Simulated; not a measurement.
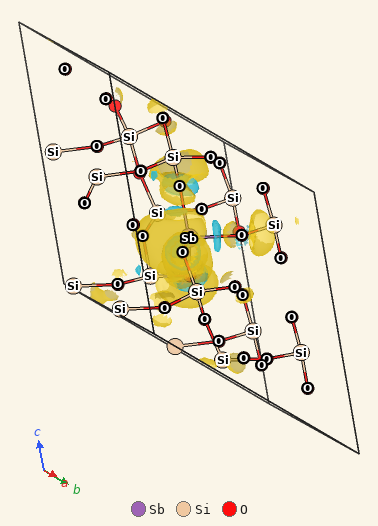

Sb on a silicon site in SiO2 (48-site supercell, charge +1 at the neutral defect's positions). Change of density from the neutral defect, for each electron removed, positive where density is lost: yellow surfaces at +0.01 and cyan ones at −0.01 1/Å³, in the supercell (defect at the centre) seen slightly off an axis (the regions close to the nuclei are left out). Cores are masked to 0.9 Å (Sb), 0.8 Å (Si) and 0.6 Å (O).

Host space group I-42d; k mesh 2×2×2, Gaussian smearing of 0.05 eV; spin-polarised; the charge is compensated by a uniform background, with no correction for the cell's size. The whole host distorts in the relaxation (its database cell isn't a minimum at this level), so more than the defect changes. The Sb atom has relaxed 0.4 Å away from where it was put; distances are from its end position. Periodic copies of the defect are only 9.5 Å apart, so its states may overlap. The defect started at one place with small seeded moments; other sites and spin states weren't tried.

The calculation used an electronic-structure code, DFT PBE, scalar-relativistic, plane waves, PAW.

In a PAW calculation such maps are meaningful between the atoms, not at the nuclei.

### Where does the charge come from or go?

The map is the change of the whole density, so it holds the host's screening as well as the carrier: about 65 % of it stands above the even share that like atoms far from the site hold, and about 60 % lies on the five atoms within 2.1 Å of the site, out of 48. The largest shares are on the Sb atom at the site (20 %), three O atoms 2.0 Å from the site (35 % together) and one O atom 1.9 Å from the site (under 10 %). Shares are sums over atomic cells sized by the Bader volumes. The moment goes from 1.0 to 0.0 μB. The moment changes by about one μB, so the electron removed is of one spin; this alone doesn't say whether it belongs to the defect or to a host band.

Time and hardware: 4 timed runs behind this (inputs of 48 atoms) needed 7.6 s to 6.2 min of wall time each, on 4 threads of Arm Neoverse V1. Launch command: `dft run input.yaml --threads 4 --pin off --max-ram 10240MiB --backend cpu --events-out ev --progress --plain --runs-dir out`. The machines were shared with other jobs. The program was a development build.
